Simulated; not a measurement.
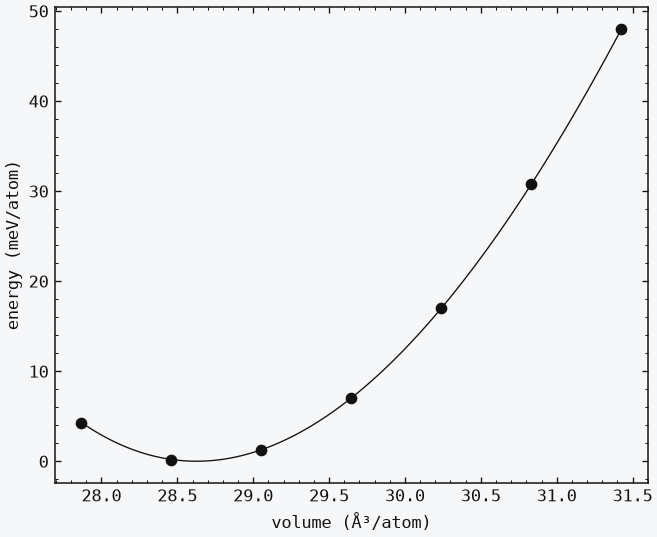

The figure shows the energy against volume for YSb, space group Fm-3m (No. 225).

Structure:
```cif
data_structure
_symmetry_space_group_name_H-M 'P 1'
_symmetry_Int_Tables_number 1
_cell_length_a 4.3770
_cell_length_b 4.3770
_cell_length_c 4.3770
_cell_angle_alpha 60.000
_cell_angle_beta 60.000
_cell_angle_gamma 60.000
_cell_volume 59.29
loop_
_atom_site_label
_atom_site_type_symbol
_atom_site_fract_x
_atom_site_fract_y
_atom_site_fract_z
_atom_site_occupancy
Sb1 Sb 0.00000 0.00000 0.00000 1
Y1 Y 0.50000 0.50000 0.50000 1
```

Computed with an electronic-structure code: plane-wave DFT, no spin polarisation; energies at scaled volumes of the given cell, shape and fractions fixed, counted from the fit's minimum, third-order Birch-Murnaghan fit. Level: PBEsol.

- k mesh: 8×8×8
- occupations: Fermi–Dirac
- smearing width: 0.05 eV
- potentials: built-in PAW
- wave cutoff: 420 eV
- density cutoff: 1680 eV

This calculation gives: equilibrium volume 28.63 Å³/atom and bulk modulus 65.6 GPa.

Now Sb is replaced by Te on all its sites, which gives YTe in the same structure. What happens?

The equilibrium volume falls from 28.63 to 28.11 Å³/atom (−1.8 %) and the bulk modulus rises from 65.6 to 68.6 GPa (+4.6 %).

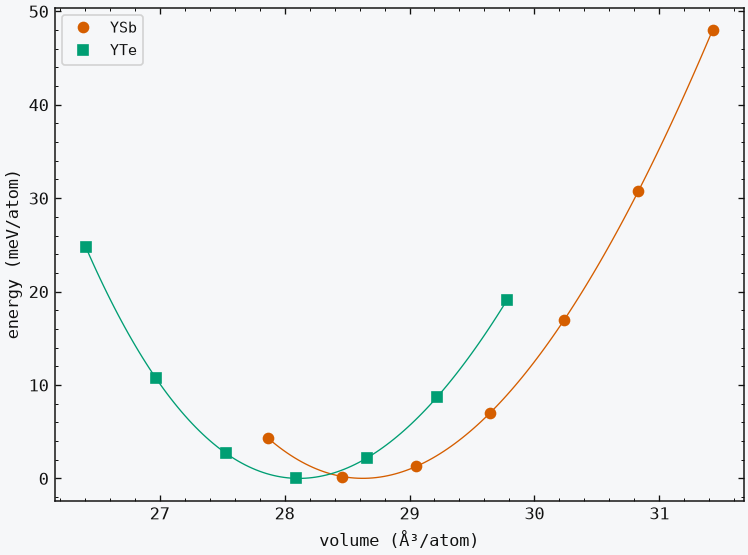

The two results together.

V0 and the bulk modulus come from third-order Birch–Murnaghan fits.

Time and hardware: of two timed runs behind this (PBEsol equation of state; inputs of 2 atoms), the shorter needed 4.7 s of wall time and the longer 8.1 s, on 2 threads of Arm Neoverse V2 or Intel Xeon 6975P-C (Granite Rapids). The hosts were shared, so the times are rough. The program was a development build.
